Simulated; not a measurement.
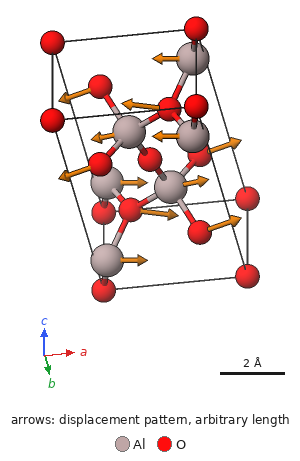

One vibrational mode of a crystal of Al₂O₃ at the zone centre. Displacements are drawn as orange arrows; their common scale and sign are arbitrary. Style: ball-and-stick. Shown: the cell of the calculation, from a free direction.

Theory: DFT r2SCAN, scalar-relativistic, plane waves, PAW.

Input
```yaml
crystal:
  lattice:
    - [4.6289548234, 0.0, 0.0]
    - [0.0, 9.6087998631, 0.0]
    - [0.0, 0.0, 2.9954281823]
  atoms:
    - { symbol: Al, position: [0.4149577251, 0.3307998761, 0.5] }
    - { symbol: Al, position: [0.5850422749, 0.6692001239, 0.5] }
    - { symbol: Al, position: [0.9149577251, 0.1692001239, 0.0] }
    - { symbol: Al, position: [0.0850422749, 0.8307998761, 0.0] }
    - { symbol: O, position: [0.7326465181, 0.2226010545, 0.5] }
    - { symbol: O, position: [0.0, 0.0, 0.0] }
    - { symbol: O, position: [0.7673534819, 0.7226010545, 0.0] }
    - { symbol: O, position: [0.2326465181, 0.2773989455, 0.0] }
    - { symbol: O, position: [0.2673534819, 0.7773989455, 0.5] }
    - { symbol: O, position: [0.5, 0.5, 0.5] }
basis:
  ecutwfc: 500
kpoints:
  mp_grid: { grid: [6, 4, 8] }
hamiltonian:
  xc: r2scan
scf:
  occupations: { method: gaussian, width: 0.05 }
output:
  eigenvalues: true
phonons:
  method: fd
  supercell: [1, 1, 1]
  amplitude: 0.02
  eigenvectors: true
  dielectric: false
```

Run as
```bash
dft run input.yaml --threads 2 --pin off --max-ram 5120MiB --backend cpu --events-out ev --progress --plain --runs-dir out
```

Frequencies are those without the non-analytic (LO–TO) term.

What mode is this, and where does it lie in the spectrum?

This is the A_g mode at 64 cm⁻¹, the lowest optical level, Raman-active by symmetry. The O (2a) atoms stay at rest; atoms of one kind move against one another, with no net shift of any sublattice; it mainly bends the Al–O bonds; the kinetic energy is shared as O 55 %, Al 45 %.

Run time: a run of the r2SCAN phonon calculation behind this took 6.7 min on 2 threads of Intel Xeon Platinum 8259CL (Skylake/Cascade Lake), with a peak memory of 1.6 GiB. The host was shared, so the time is rough. The program was a development build.
